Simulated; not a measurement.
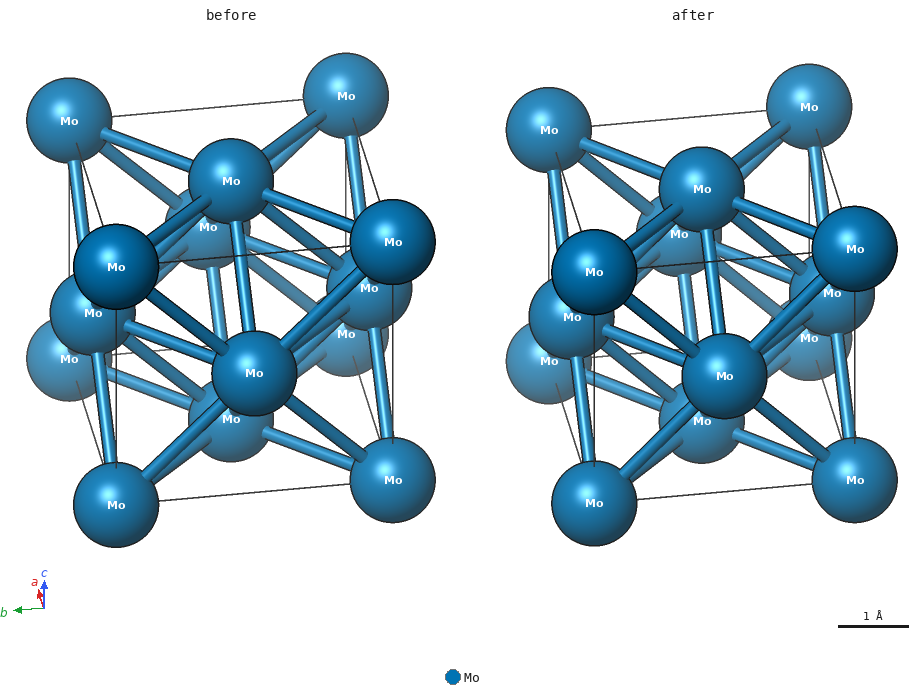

Left: a symmetric starting cell of Mo. Right: the same structure after one change, at the same scale. The picture is a ball-and-stick view of the conventional cell (4 times the calculation's cell), seen from a free direction. Lengths and directions refer to the drawn axes.

Level of theory: DFT PBE, scalar-relativistic, plane waves, PAW. (plane-wave cutoff 420 eV; k-point mesh 16 × 16 × 16; occupations gaussian; smearing width 0.1 eV; no spin polarisation)

Q: What distinguishes the right structure from the left one?

A: The cell is strained by −5.9 % along b and −2.9 % across it (volume −11.2 %), the atoms keeping their fractional coordinates. No relaxation follows. The starting cell wasn't computed here and needn't be at equilibrium, so pressure and forces aren't due to the change alone.

Q: And its effect?

A: The pressure is 28.6 GPa (not all of it need come from the change, since the unchanged cell can be under pressure at this level too). The principal stresses (compression positive) are 22.8 GPa along b and 31.5 GPa across it. All forces vanish by symmetry. Some distances before and after: Mo–Mo 2.850 → 2.726 to 2.768 Å. The space group (tolerance 0.01 Å) goes from Fm-3m (No. 225) to I4/mmm (No. 139).

The PBE single point behind this took 2.3 s of wall time on one thread (processor not recorded). The program was a development build.
